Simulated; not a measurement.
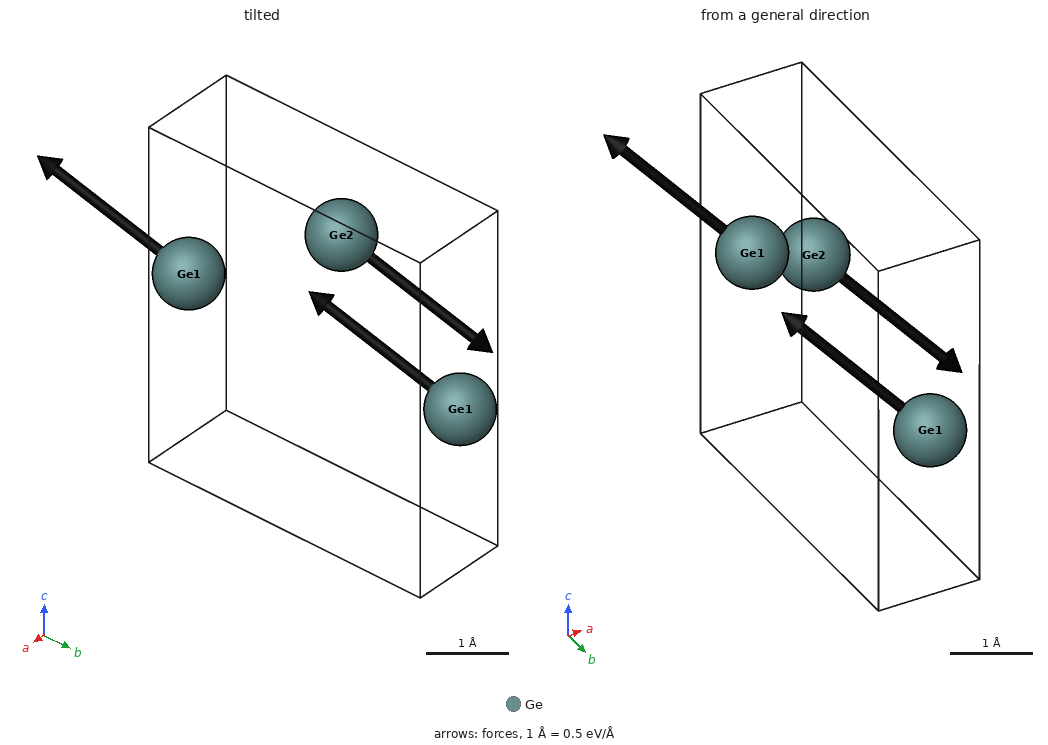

The crystal in a spheres-only representation, seen slightly off an axis and from a general direction. The frame is the cell (the run's own, in a reduced setting); atoms at its boundary are shown with their periodic copies. The arrows are the computed forces on the atoms.

System: Ge. Level of theory and settings: unnamed code, DFT PBE, scalar-relativistic, plane waves, PAW, a plane-wave cutoff of 420 eV, k-points about 0.16 Å⁻¹ apart, Gaussian smearing of 0.1 eV, no spin polarisation.

Question: Could this be the end point of a relaxation?

Answer: No. The atoms still feel forces of up to about 0.98 eV/Å, far above a usual threshold of 0.01 to 0.03 eV/Å.

Question: Which atom has the biggest force on it?

Answer: Ge1 and Ge2, about 0.98 eV/Å.

Provenance: a measured structure from the Crystallography Open Database. The cell was then strained or its atoms displaced on purpose. A calculation with the program used it as input.

Run time: the PBE single point behind this (2 atoms in its input) took 11 s (wall time) on one thread (processor not recorded). The program was a development build.
